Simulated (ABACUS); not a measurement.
**Electronic-structure run of Nb**

- system: Nb (1 atom in the cell)
- method: Kohn-Sham DFT of a periodic cell, PBE, PseudoDojo NC SR 0.4.1 PBE standard, no spin polarisation (ABACUS 3.10.1)

The structure derives from an entry of the Crystallography Open Database. It belongs to a series of runs on one base structure; here: bands on the converged density.

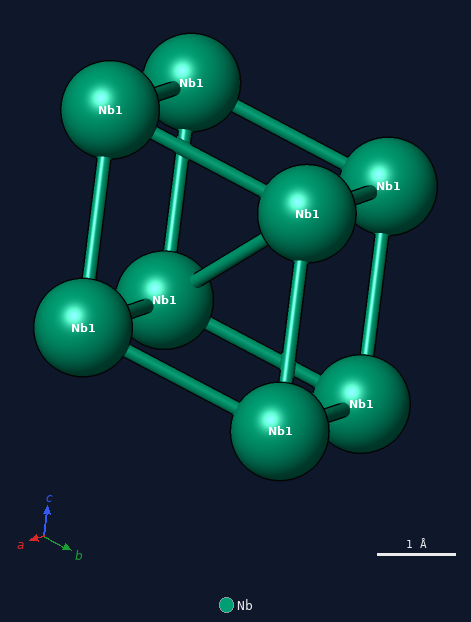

Figure 1. The input geometry (ball-and-stick view of the cell of the calculation, seen slightly off an axis; atoms are numbered from 1 in the order of the input).

### The input
```
INPUT_PARAMETERS
suffix              Nb
calculation         nscf
basis_type          pw
pseudo_dir          ./
symmetry            -1
dft_functional      pbe
ecutwfc             82.0
pseudo_rcut         10
nspin               1
nbands              17
ks_solver           dav
smearing_method     fd
smearing_sigma      0.00367493
scf_thr             1e-08
scf_nmax            100
mixing_type         broyden
mixing_beta         0.7
init_chg            file
pw_diag_thr         1e-07
out_band            1
kpar                4
```

### File STRU
```
ATOMIC_SPECIES
Nb 92.9064 Nb.upf

LATTICE_CONSTANT
1.8897261246

LATTICE_VECTORS
-1.6639500000 1.6639500000 1.6639500000
1.6639500000 -1.6639500000 1.6639500000
1.6639500000 1.6639500000 -1.6639500000

ATOMIC_POSITIONS
Direct

Nb
0.0
1
0.0000000000 0.0000000000 0.0000000000 1 1 1
```

### File KPT
```
K_POINTS
8
Line
0.00000000 0.00000000 0.00000000 10 // G
0.50000000 -0.50000000 0.50000000 10 // H
0.00000000 0.00000000 0.50000000 10 // N
0.00000000 0.00000000 0.00000000 10 // G
0.25000000 0.25000000 0.25000000 10 // P
0.50000000 -0.50000000 0.50000000 1 // H
0.25000000 0.25000000 0.25000000 10 // P
0.00000000 0.00000000 0.50000000 1 // N
```

Hardware: 4 threads of Intel Xeon (Sapphire Rapids), 16 GiB of memory available, shared host.

Launched with:
```bash
OMP_NUM_THREADS=1 mpirun -np 4 abacus > log
```

### Log
```
ABACUS v3.10.1

               Atomic-orbital Based Ab-initio Computation at UStc

 ------------------------------------------------------------------------------------

 READING GENERAL INFORMATION
                           global_out_dir = OUT.Nb/
                           global_in_card = INPUT
                               pseudo_dir = ./
                              orbital_dir =
                                    DSIZE = 4
                                    GSIZE = 1

 READING UNITCELL INFORMATION
                                    ntype = 1
                  lattice constant (Bohr) = 1.88973
              lattice constant (Angstrom) = 1

 READING ATOM TYPE 1
                               atom label = Nb
                      L=0, number of zeta = 1
                      L=1, number of zeta = 1
                      L=2, number of zeta = 1
             number of atom for this type = 1

                        TOTAL ATOM NUMBER = 1
DIRECT COORDINATES
    atom                   x                   y                   z     mag                  vx                  vy                  vz
taud_Nb1            0.0000000000        0.0000000000        0.0000000000  0.0000        0.0000000000        0.0000000000        0.0000000000

                          Volume (Bohr^3) = 124.359
                             Volume (A^3) = 18.4281

 Lattice vectors: (Cartesian coordinate: in unit of a_0)
             -1.66395            +1.66395            +1.66395
             +1.66395            -1.66395            +1.66395
             +1.66395            +1.66395            -1.66395
 Reciprocal vectors: (Cartesian coordinate: in unit of 2 pi/a_0)
                   +0            +0.30049            +0.30049
             +0.30049                  +0            +0.30049
             +0.30049            +0.30049                  +0
 The esolver type has been set to : ksdft_pw

                PAO radial cut off (Bohr) = 10

 Read in pseudopotential file is Nb.upf
                     pseudopotential type = NC
          exchange-correlation functional = PBE
                 nonlocal core correction = 1
                        valence electrons = 13
                                     lmax = 2
                           number of zeta = 4
                     number of projectors = 6
                           L of projector = 0
                           L of projector = 0
                           L of projector = 1
                           L of projector = 1
                           L of projector = 2
                           L of projector = 2
     initial pseudo atomic orbital number = 10

 SETUP THE ELECTRONS NUMBER
            electron number of element Nb = 13
      total electron number of element Nb = 13
            AUTOSET number of electrons:  = 13
                           occupied bands = 7
                                   NBANDS = 17
                                   NLOCAL = 9

%%%%%%%%%%%%%%%%%%%%%%%%%%%%%%%%%%%%%%%%%%%%%%%%%%%%%%%%%%%%%%%%%%%%%%%%%%%%%%%%%%%%%%%%%%%%%%%%%%%%%%%%%%
 Warning: the number of valence electrons in pseudopotential > 5 for Nb: [Kr] 4d4 5s1
 Pseudopotentials with additional electrons can yield (more) accurate outcomes, but may be less efficient.
 If you're confident that your chosen pseudopotential is appropriate, you can safely ignore this warning.
%%%%%%%%%%%%%%%%%%%%%%%%%%%%%%%%%%%%%%%%%%%%%%%%%%%%%%%%%%%%%%%%%%%%%%%%%%%%%%%%%%%%%%%%%%%%%%%%%%%%%%%%%%

 SETUP THE PLANE WAVE BASIS
 energy cutoff for charge/potential (unit:Ry) = 328
            fft grid for charge/potential = [ 32, 32, 32 ]
                        fft grid division = [ 1, 1, 1 ]
        big fft grid for charge/potential = [ 32, 32, 32 ]
                                     nbxx = 32768
                                     nrxx = 32768

 SETUP PLANE WAVES FOR CHARGE/POTENTIAL
                    number of plane waves = 12527
                         number of sticks = 731

 PARALLEL PW FOR CHARGE/POTENTIAL
     PROC   COLUMNS(POT)             PW
        1            731          12527
 --------------- sum -------------------
        1            731          12527
                            number of |g| = 153
                                  max |g| = 29.6165
                                  min |g| = 0

----------- Double Check Mixing Parameters Begin ------------
mixing_type: broyden
mixing_beta: 0.7
mixing_gg0: 1
mixing_gg0_min: 0.1
mixing_ndim: 8
----------- Double Check Mixing Parameters End ------------

 SETUP K-POINTS
                                    nspin = 1
                                   nkstot = 62
K-POINTS DIRECT COORDINATES
 KPOINTS    DIRECT_X    DIRECT_Y    DIRECT_Z  WEIGHT
       1  0.00000000  0.00000000  0.00000000  1.0000
       2  0.05000000 -0.05000000  0.05000000  1.0000
       3  0.10000000 -0.10000000  0.10000000  1.0000
       4  0.15000000 -0.15000000  0.15000000  1.0000
       5  0.20000000 -0.20000000  0.20000000  1.0000
       6  0.25000000 -0.25000000  0.25000000  1.0000
       7  0.30000000 -0.30000000  0.30000000  1.0000
       8  0.35000000 -0.35000000  0.35000000  1.0000
       9  0.40000000 -0.40000000  0.40000000  1.0000
      10  0.45000000 -0.45000000  0.45000000  1.0000
      11  0.50000000 -0.50000000  0.50000000  1.0000
      12  0.45000000 -0.45000000  0.50000000  1.0000
      13  0.40000000 -0.40000000  0.50000000  1.0000
      14  0.35000000 -0.35000000  0.50000000  1.0000
      15  0.30000000 -0.30000000  0.50000000  1.0000
      16  0.25000000 -0.25000000  0.50000000  1.0000
      17  0.20000000 -0.20000000  0.50000000  1.0000
      18  0.15000000 -0.15000000  0.50000000  1.0000
      19  0.10000000 -0.10000000  0.50000000  1.0000
      20  0.05000000 -0.05000000  0.50000000  1.0000
      21  0.00000000  0.00000000  0.50000000  1.0000
      22  0.00000000  0.00000000  0.45000000  1.0000
      23  0.00000000  0.00000000  0.40000000  1.0000
      24  0.00000000  0.00000000  0.35000000  1.0000
      25  0.00000000  0.00000000  0.30000000  1.0000
      26  0.00000000  0.00000000  0.25000000  1.0000
      27  0.00000000  0.00000000  0.20000000  1.0000
      28  0.00000000  0.00000000  0.15000000  1.0000
      29  0.00000000  0.00000000  0.10000000  1.0000
      30  0.00000000  0.00000000  0.05000000  1.0000
[... 32 further k points ...]

           k-point number in this process = 16
       minimum distributed K point number = 15

[... K-POINTS CARTESIAN COORDINATES: 16 rows ...]

[... K-POINTS DIRECT COORDINATES: 16 rows ...]

 SETUP PLANE WAVES FOR WAVE FUNCTIONS
     energy cutoff for wavefunc (unit:Ry) = 82
              fft grid for wave functions = [ 32, 32, 32 ]
                    number of plane waves = 2123
                         number of sticks = 221

 PARALLEL PW FOR WAVE FUNCTIONS
     PROC   COLUMNS(POT)             PW
        1            221           2123
 --------------- sum -------------------
        1            221           2123

 SETUP NONLOCAL PSEUDOPOTENTIALS IN PLANE WAVE BASIS
 Nb non-local projectors:
 projector 1 L=0
 projector 2 L=0
 projector 3 L=1
 projector 4 L=1
 projector 5 L=2
 projector 6 L=2
      TOTAL NUMBER OF NONLOCAL PROJECTORS = 18

 Init Non-Local PseudoPotential table :
 Init Non-Local-Pseudopotential done.

                                     npwx = 1572

 Make real space PAO into reciprocal space.
       max mesh points in Pseudopotential = 1001
     dq(describe PAO in reciprocal space) = 0.01
                                    max q = 1091

 number of pseudo atomic orbitals for Nb is 4
WARNING: norm of atomic wavefunction # 3 of atomic type Nb is 0.999884, renormalized
WARNING: norm of atomic wavefunction # 4 of atomic type Nb is 0.999302, renormalized

 -------------------------------------------
 NONSELF-CONSISTENT
 -------------------------------------------
                                 init_chg = file
 try to read charge from file
 Read in the charge density: OUT.Nb//Nb-CHARGE-DENSITY.restart

 PW ALGORITHM --------------- ION=   1  ELEC=   1--------------------------------
 k(1/62) Iter steps (avg)=13 threshold=1e-07
 k(2/62) Iter steps (avg)=15 threshold=1e-07
 k(3/62) Iter steps (avg)=15 threshold=1e-07
 k(4/62) Iter steps (avg)=17 threshold=1e-07
 k(5/62) Iter steps (avg)=15 threshold=1e-07
 k(6/62) Iter steps (avg)=15 threshold=1e-07
 k(7/62) Iter steps (avg)=20 threshold=1e-07
 k(8/62) Iter steps (avg)=14 threshold=1e-07
 k(9/62) Iter steps (avg)=16 threshold=1e-07
 k(10/62) Iter steps (avg)=23 threshold=1e-07
 k(11/62) Iter steps (avg)=15 threshold=1e-07
 k(12/62) Iter steps (avg)=27 threshold=1e-07
 k(13/62) Iter steps (avg)=23 threshold=1e-07
 k(14/62) Iter steps (avg)=20 threshold=1e-07
 k(15/62) Iter steps (avg)=17 threshold=1e-07
 k(16/62) Iter steps (avg)=16 threshold=1e-07
[... levels at 16 k points of this process ...]

 Density error is 0.00000000000
                          Error Threshold = 1.00000000000e-07
----------------------------------------------------------
     Energy           Rydberg                 eV
----------------------------------------------------------
 E_KohnSham     -124.6310431247      -1695.6923341793
 E_KS(sigma->0) -124.6303298860      -1695.6826300690
 E_Harris       -124.6310431247      -1695.6923341793
 E_band         -5.2714429884        -71.7216613238
 E_one_elec     -15.9054594726       -216.4048781359
 E_Hartree      15.1860940958        206.6174100675
 E_xc           -26.1128115259       -355.2830275524
 E_Ewald        -97.7974397446       -1330.6024303378
 E_entropy(-TS) -0.0014264774        -0.0194082208
 E_descf        0.0000000000         0.0000000000
 E_exx          0.0000000000         0.0000000000
 E_Fermi        1.3159003922         17.9037433350
----------------------------------------------------------

 charge density convergence is achieved
 final etot is -1695.6923342 eV
 EFERMI = 17.903743335 eV

 STATE ENERGY(eV) AND OCCUPATIONS    NSPIN == 1
 1/16 kpoint (Cartesian) = 0.0000 0.0000 0.0000 (1553 pws)
       1       -36.8566      0.0322581
       2       -12.2197      0.0322581
       3       -12.2197      0.0322581
       4       -12.2197      0.0322581
       5        11.6466      0.0322581
       6        17.8901      0.0183225
       7        17.8901      0.0183225
       8        17.8901      0.0183225
       9        20.7205    1.10291e-26
      10        20.7205    1.10291e-26
      11        31.7468        0.00000
      12        31.7468        0.00000
      13        31.7468        0.00000
      14        42.2142        0.00000
      15        42.2142        0.00000
      16        45.0747        0.00000
      17        45.0747        0.00000

 2/16 kpoint (Cartesian) = 0.0000 0.030049 0.0000 (1533 pws)
       1       -36.8459      0.0322581
       2       -12.2659      0.0322581
       3       -12.2401      0.0322581
       4       -12.2401      0.0322581
       5        11.8476      0.0322581
       6        17.8687      0.0215577
       7        17.8687      0.0215577
       8        17.9808     0.00568638
       9        20.4216    4.35216e-24
      10        20.8225    1.43568e-27
      11        32.0217        0.00000
      12        32.0926        0.00000
      13        32.0926        0.00000
      14        40.0928        0.00000
      15        42.5540        0.00000
      16        44.8524        0.00000
      17        44.8524        0.00000

 3/16 kpoint (Cartesian) = 0.0000 0.060098 0.0000 (1537 pws)
       1       -36.8150      0.0322581
       2       -12.3918      0.0322581
       3       -12.2995      0.0322581
       4       -12.2995      0.0322581
       5        12.4193      0.0322581
       6        17.8387      0.0253566
       7        17.8387      0.0253566
       8        18.2501    3.16220e-05
       9        19.6433    2.50515e-17
      10        21.1052    5.02541e-30
      11        32.7187        0.00000
      12        33.0716        0.00000
      13        33.0716        0.00000
      14        37.0960        0.00000
      15        43.5757        0.00000
      16        43.9997        0.00000
      17        43.9997        0.00000

 4/16 kpoint (Cartesian) = 0.0000 0.090147 0.0000 (1549 pws)
       1       -36.7681      0.0322581
       2       -12.5648      0.0322581
       3       -12.3930      0.0322581
       4       -12.3930      0.0322581
       5        13.2669      0.0322581
       6        17.8785      0.0201220
       7        17.8785      0.0201220
       8        18.6169    2.06220e-08
       9        18.6881    4.96202e-09
      10        21.4913    2.22734e-33
      11        33.5982        0.00000
      12        34.4871        0.00000
      13        34.4927        0.00000
      14        34.4927        0.00000
      15        42.4459        0.00000
      16        42.4459        0.00000
      17        45.2640        0.00000

 5/16 kpoint (Cartesian) = 0.0000 0.12020 0.0000 (1545 pws)
       1       -36.7109      0.0322581
       2       -12.7455      0.0322581
       3       -12.5121      0.0322581
       4       -12.5121      0.0322581
       5        14.2229      0.0322581
       6        17.5319      0.0322391
       7        18.0691     0.00113919
       8        18.0691     0.00113919
       9        19.2771    3.80271e-14
      10        21.8494    1.72461e-36
      11        32.6937        0.00000
      12        34.4939        0.00000
      13        35.7910        0.00000
      14        35.7910        0.00000
      15        40.9722        0.00000
      16        40.9722        0.00000
      17        46.5098        0.00000

 6/16 kpoint (Cartesian) = 0.0000 0.15024 0.0000 (1541 pws)
       1       -36.6502      0.0322581
       2       -12.8998      0.0322581
       3       -12.6457      0.0322581
       4       -12.6457      0.0322581
       5        15.0200      0.0322581
       6        16.5068      0.0322581
       7        18.4696    3.92648e-07
       8        18.4696    3.92648e-07
       9        19.9879    2.54590e-20
      10        22.1207    7.59339e-39
      11        32.0380        0.00000
      12        35.3348        0.00000
      13        35.4249        0.00000
      14        35.4249        0.00000
      15        41.3571        0.00000
      16        41.3571        0.00000
      17        44.8822        0.00000

[... levels at 10 further k points ...]

 --------------------------------------------
 !FINAL_ETOT_IS -1695.692334179342 eV
 --------------------------------------------

 Output bands in file: OUT.Nb/BANDS_1.dat
```

### Standard output
```
ABACUS v3.10.1

               Atomic-orbital Based Ab-initio Computation at UStc                    ,Local thread limit: 192

%%%%%%%%%%%%%%%%%%%%%%%%%%%%%%%%%%%%%%%%%%%%%%%%%%%%%%%%%%%%%%%%%%%%%%%%%%%%%%%%%%%%%%%%%%%%%%%%%%%%%%%%%
 Warning: the number of valence electrons in pseudopotential > 5 for Nb: [Kr] 4d4 5s1
 Pseudopotentials with additional electrons can yield (more) accurate outcomes, but may be less efficient.
 If you're confident that your chosen pseudopotential is appropriate, you can safely ignore this warning.
%%%%%%%%%%%%%%%%%%%%%%%%%%%%%%%%%%%%%%%%%%%%%%%%%%%%%%%%%%%%%%%%%%%%%%%%%%%%%%%%%%%%%%%%%%%%%%%%%%%%%%%%%

 UNIFORM GRID DIM        : 32 * 32 * 32
 UNIFORM GRID DIM(BIG)   : 32 * 32 * 32
 ---------------------------------------------------------
 ---------------------------------------------------------
 SPIN    KPOINTS         PROCESSORS  THREADS
 1       62              4           4
 ---------------------------------------------------------
 Use plane wave basis
 ---------------------------------------------------------
 ELEMENT NATOM       XC
 Nb      1
 ---------------------------------------------------------
 Initial plane wave basis and FFT box
 ---------------------------------------------------------
 -------------------------------------------
 NONSELF-CONSISTENT :
 -------------------------------------------
 START CHARGE      : file
 ITER       ETOT/eV          EDIFF/eV         DRHO     TIME/s
 DA1     -1.69569233e+03   0.00000000e+00   0.0000e+00   2.06
```

### Results in brief

- outcome: converged
- space group (tolerance 0.01 Å): Im-3m (229)
- electrons treated: 13
- Fermi energy of the self-consistent step: 17.521 eV
- wall time: 2.7 s (CPU time 10 s)
- peak memory: 0.32 GiB
